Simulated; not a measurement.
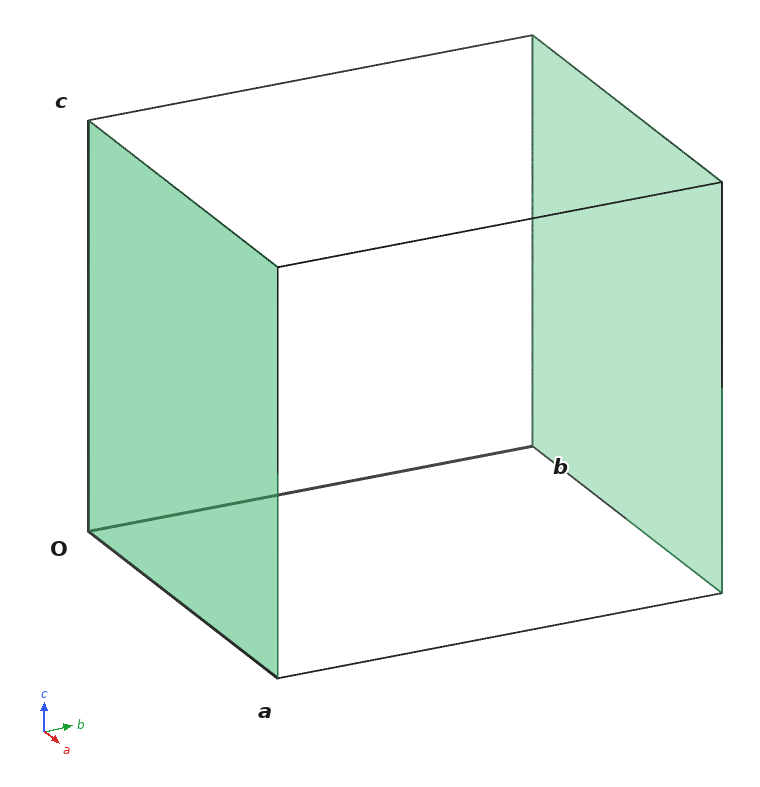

Crystal: TiSi, the input geometry of an electronic-structure calculation (not necessarily at equilibrium). Every member of one family of equally spaced planes, hx + ky + lz = a whole number, that cuts the unit cell is shaded (one member passes through the origin O). The drawing is computed from the coordinates (standard cell, symmetry found to 0.002 Å).

a = 3.632 Å, b = 4.235 Å, c = 3.804 Å, α = 90.00°, β = 90.00°, γ = 90.00°.

Q: What are the Miller indices?

A: (0 1 0); the opposite sign names the same planes. The member next to the origin meets the axes a never, b at 1, c never.

Q: What is the spacing?

A: d = 4.235 Å.

Q: The space group is Cmmm, No. 65. How many reflections hkl are equivalent to this one (itself included), and does it occur?

A: 2 reflections are equivalent in the Laue class mmm. The reflection is systematically absent, by the centring.

Timing: a run of the r2SCAN single point behind this (2 atoms in its input) needed 48 s on one thread of Intel Xeon Platinum 8259CL (Skylake/Cascade Lake), with a peak memory of 0.66 GiB. The host was shared, so the time is rough. The program was a development build.
